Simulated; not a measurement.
Yb

```cif
data_structure
_symmetry_space_group_name_H-M 'P 1'
_symmetry_Int_Tables_number 1
_cell_length_a 4.3030
_cell_length_b 4.3030
_cell_length_c 4.3030
_cell_angle_alpha 90.000
_cell_angle_beta 90.000
_cell_angle_gamma 90.000
_cell_volume 79.67
loop_
_atom_site_label
_atom_site_type_symbol
_atom_site_fract_x
_atom_site_fract_y
_atom_site_fract_z
_atom_site_occupancy
Yb1 Yb 0.00000 0.00000 0.00000 1
Yb2 Yb 0.50000 0.50000 0.50000 1
```

Space group Im-3m; a structure from a database of computed crystals, not necessarily the ambient phase; computed pressure about −2 GPa in this cell; no Hubbard U on the f states and no spin–orbit coupling; the program warned that a starting moment wasn't kept; spin-polarised, but the moments vanished.

All numbers below come from an electronic-structure code, Kohn-Sham DFT of a periodic cell, PBE, built-in PAW.

> What will maps of the valence pseudo-density and electron localisation function show?

Yb–Yb (3.73 Å): ρ is about 0.07 e/Å³ halfway; the ELF is about 0.15 at the midpoint: no shared electron pair shows on this line.

> Metal or insulator at this level of theory?

It has no gap at the Fermi level in this calculation.

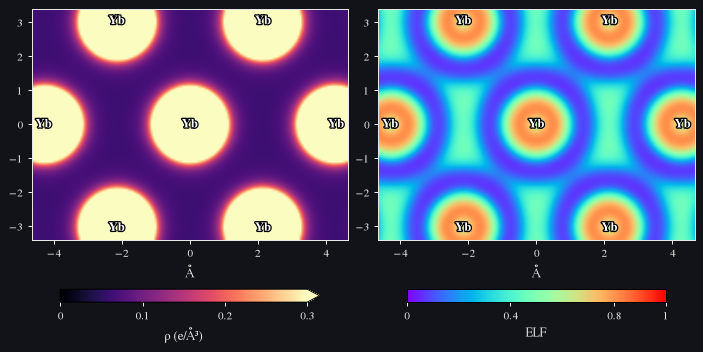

Computed valence pseudo-density and electron localisation function on the (11̄0) plane of the conventional cell, in this order. 

Timing: the PBE single point behind this took 3 s (wall time) on 2 threads of Arm Neoverse V2, with a peak memory of 0.31 GiB. Command: `dft run input.yaml --threads 2 --pin off --max-ram 5120MiB --backend cpu --events-out ev --progress --plain --runs-dir out`. The host was shared, so the time is rough. The program was a development build.
